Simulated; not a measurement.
System: TaRu, space group P4/mmm (No. 123).

Starting cell:
```xyz
2
Lattice="3.0530 0.0000 0.0000 0.0000 3.0530 0.0000 0.0000 0.0000 3.3890" Properties=species:S:1:pos:R:3 pbc="T T T"
Ta    1.5265    1.5265    1.6945
Ru    0.0000    0.0000    0.0000
```

Method: all atoms of one element of a crystal moved along a line, all else fixed, by plane-wave density functional theory with PAW datasets, free energies less that of the undisturbed cell, pressure positive in compression; scalar-relativistic. Level: PBEsol, no spin polarisation.

- wave cutoff: 420 eV
- k mesh: 16×16×14
- occupations: Gaussian
- smearing width: 0.15 eV
- k shift: (0, 0, 0) (mesh steps)
- start: as given
- moved element: Ru
- direction: (0.5774, 0.5774, 0.5774) (Cartesian unit vector)

The points at displacement −0.075, −0.025, 0.05 and 0.1 follow from computed ones by symmetry.

What does the calculation give for the energy change, force along the direction (sum over moved atoms) and pressure against displacement? The displacement takes the values −0.1000, −0.0750, −0.0500, −0.0250, 0.0000, 0.0125, 0.0250, 0.0375, 0.0500, 0.0625, 0.0750, 0.0875, 0.1000 Å.

The energy change is 0.0245 eV/cell at displacement −0.1000 Å and 0.0245 eV/cell at 0.1000 Å; the lowest computed point is at displacement 0.0000 Å (0.0000 eV/cell). The force along the direction (sum over moved atoms) falls from 0.4981 eV/Å at displacement −0.1000 Å to −0.4981 eV/Å at 0.1000 Å, and changes sign near 0.000 Å. The pressure goes from −4.422 GPa at displacement −0.1000 Å to −4.422 GPa at 0.1000 Å, not monotonically, with a low of −5.163 GPa at 0.0000 Å. The harmonic force constant k (E = k x²/2 near the start) is 4.84 eV/Å².

```json
{"displacement (Å)": "-0.1000", "energy change (eV/cell)": "0.0245", "force along the direction (sum over moved atoms) (eV/Å)": "0.4981", "pressure (GPa)": "-4.422"}
{"displacement (Å)": "-0.0750", "energy change (eV/cell)": "0.0137", "force along the direction (sum over moved atoms) (eV/Å)": "0.3684", "pressure (GPa)": "-4.748"}
{"displacement (Å)": "-0.0500", "energy change (eV/cell)": "0.0061", "force along the direction (sum over moved atoms) (eV/Å)": "0.2432", "pressure (GPa)": "-4.979"}
{"displacement (Å)": "-0.0250", "energy change (eV/cell)": "0.0015", "force along the direction (sum over moved atoms) (eV/Å)": "0.1211", "pressure (GPa)": "-5.117"}
{"displacement (Å)": "0.0000", "energy change (eV/cell)": "0.0000", "force along the direction (sum over moved atoms) (eV/Å)": "0.0000", "pressure (GPa)": "-5.163"}
{"displacement (Å)": "0.0125", "energy change (eV/cell)": "0.0004", "force along the direction (sum over moved atoms) (eV/Å)": "-0.0605", "pressure (GPa)": "-5.151"}
{"displacement (Å)": "0.0250", "energy change (eV/cell)": "0.0015", "force along the direction (sum over moved atoms) (eV/Å)": "-0.1211", "pressure (GPa)": "-5.117"}
{"displacement (Å)": "0.0375", "energy change (eV/cell)": "0.0034", "force along the direction (sum over moved atoms) (eV/Å)": "-0.1819", "pressure (GPa)": "-5.059"}
{"displacement (Å)": "0.0500", "energy change (eV/cell)": "0.0061", "force along the direction (sum over moved atoms) (eV/Å)": "-0.2432", "pressure (GPa)": "-4.979"}
{"displacement (Å)": "0.0625", "energy change (eV/cell)": "0.0095", "force along the direction (sum over moved atoms) (eV/Å)": "-0.3053", "pressure (GPa)": "-4.875"}
{"displacement (Å)": "0.0750", "energy change (eV/cell)": "0.0137", "force along the direction (sum over moved atoms) (eV/Å)": "-0.3684", "pressure (GPa)": "-4.748"}
{"displacement (Å)": "0.0875", "energy change (eV/cell)": "0.0187", "force along the direction (sum over moved atoms) (eV/Å)": "-0.4326", "pressure (GPa)": "-4.597"}
{"displacement (Å)": "0.1000", "energy change (eV/cell)": "0.0245", "force along the direction (sum over moved atoms) (eV/Å)": "-0.4981", "pressure (GPa)": "-4.422"}
```

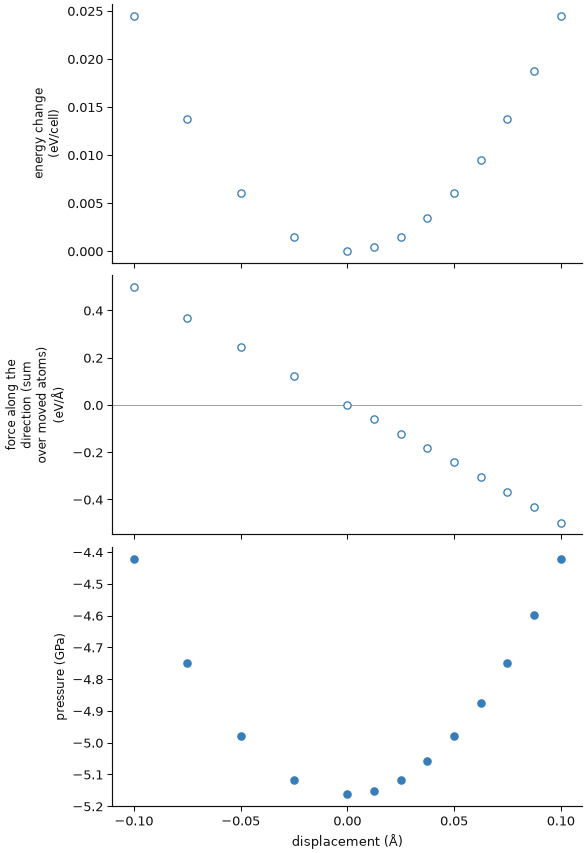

Limits of the calculation: reference crystal is not relaxed.

Timing: 9 of the runs behind this (PBEsol single point; inputs of 2 atoms) took 11 to 74 s of wall time each (median 71 s), on one thread of Arm Neoverse V2 or Intel Xeon at 2.5 GHz (Skylake/Cascade Lake). Launch command: `dft run input.yaml --threads 1 --pin off --max-ram 2560MiB --backend cpu --events-out ev --progress --plain --runs-dir out`. The hosts were shared, and the program was a development build.
